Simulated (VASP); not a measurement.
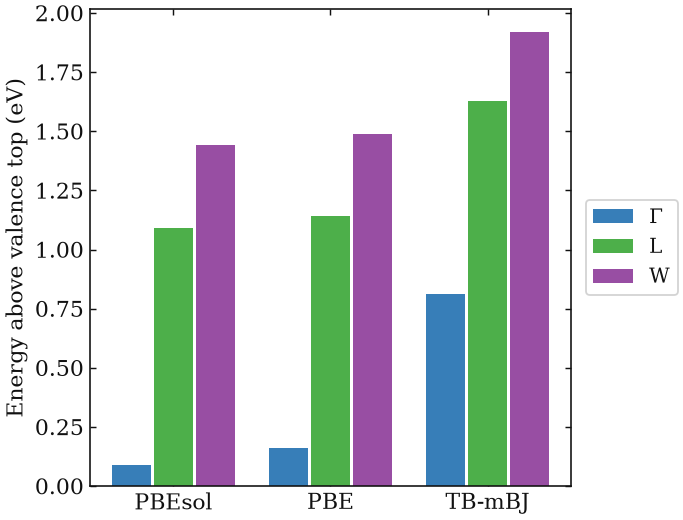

Lowest conduction level at each named k point, counted from the valence-band top at Γ, by several methods on one cell of Cs₂SnI₆, space group Fm-3m, 9 atoms in the primitive cell; cubic a = 11.628 Å. All runs are without spin-orbit coupling and carry no moments.

Question: Does TB-mBJ shift these levels rigidly from PBE?

Answer: The shifts are +0.65 eV at Γ, +0.49 eV at L and +0.43 eV at W, and at points that aren't plotted +0.43 eV (X): over the named points that both runs hold, a spread of 0.22 eV on a mean of 0.50 eV, so one shift doesn't describe them.

Question: How do the methods rank at Γ?

Answer: From low to high: PBEsol 0.09, PBE 0.16, TB-mBJ 0.81 eV.

Question: Do the methods agree on which of these conduction levels is lowest?

Answer: Yes: all put it at Γ.

| method | program | Γ (eV) | L (eV) | W (eV) |
| --- | --- | --- | --- | --- |
| PBEsol | VASP | 0.09 | 1.09 | 1.44 |
| PBE | VASP | 0.16 | 1.14 | 1.49 |
| TB-mBJ | VASP | 0.81 | 1.63 | 1.92 |

Settings. PBEsol: VASP PAW PBE potentials, release 64 (Cs_sv, I, Sn_d), 4×4×4 k mesh, 520 eV cutoff, Gaussian smearing of 0.02 eV (VASP 6.6.1). PBE: VASP PAW PBE potentials, release 64 (Cs_sv, I, Sn_d), 4×4×4 k mesh, 520 eV cutoff, Gaussian smearing of 0.02 eV (VASP). TB-mBJ: VASP PAW PBE potentials, release 64 (Cs_sv, I, Sn_d), 4×4×4 k mesh, 520 eV cutoff, Gaussian smearing of 0.02 eV (VASP).

These are three of the 4 methods that were run on this cell. Spin-orbit coupling is left out, which matters for I and Sn. PBEsol and TB-mBJ: the PAW data sets were made with another functional. LDA, GGA and most meta-GGA functionals understate gaps. TB-mBJ: this is a model potential built to give gaps, with no total energy.

Time and hardware: 3 timed runs behind this (inputs of 9 atoms) needed 19 to 29 min of wall time each, on 2 to 4 MPI ranks of Intel Xeon Platinum 8259CL (Skylake/Cascade Lake). Among them: PBEsol band structure, 19 min on 2 MPI ranks; TB-mBJ band structure, 29 min on 2 MPI ranks. Launch command of the longest: `mpirun -np 2 vasp_std > vasp.out`. The times give a sense of scale, and aren't a controlled comparison. The hosts were shared with other jobs.
